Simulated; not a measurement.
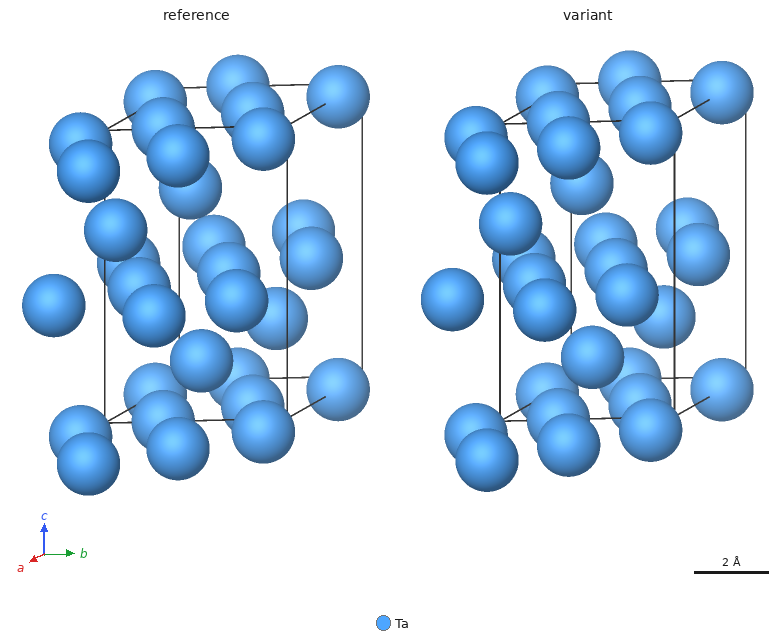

Left: solid Ta (set up in P6_322) in its unrelaxed database cell. Right: the same structure after one change, at the same scale. Style: spheres-only. Shown: the cell of the calculation, repeated 2 × 1 × 1 with one cell outlined, slightly off an axis.

The calculation used DFT PBE, scalar-relativistic, plane waves, PAW. (plane-wave cutoff 420 eV; k-point mesh 12 × 12 × 6; occupations gaussian; smearing width 0.1 eV; no spin polarisation)

Question: Which change leads from the left to the right?

Answer: The cell is strained by +1.5 % along c and −4.5 % across it (volume −7.5 %) and atoms are displaced by 0.07 Å relative to the cell. No relaxation follows.

Question: What does the change do?

Answer: Near-neighbour distances before and after: Ta–Ta 2.933 → 2.741 Å, Ta–Ta 2.659 → 2.615 Å, Ta–Ta 2.769 → 2.759 Å. The space group stays P6_322 (No. 182). It costs 190 meV per atom. The pressure goes from 6.7 to 23.1 GPa. The principal stresses (compression positive) are 20.0 GPa along c and 24.6 GPa across it. The largest forces, 1.3 eV/Å, act on 6 Ta atoms of the calculation's cell. The forces point straight back along the displacements (cosine −1.00).

Of two timed runs behind this (PBE single point; inputs of 8 atoms), the shorter took 85 s of wall time and the longer 2.2 min, on one thread of Intel Xeon at 2.7 GHz. Launch command: `dft run input.yaml --threads 1 --pin off --max-ram 2560MiB --backend cpu --events-out ev --progress --plain --runs-dir out`. The hosts were shared, so the times are rough. The program was a development build.
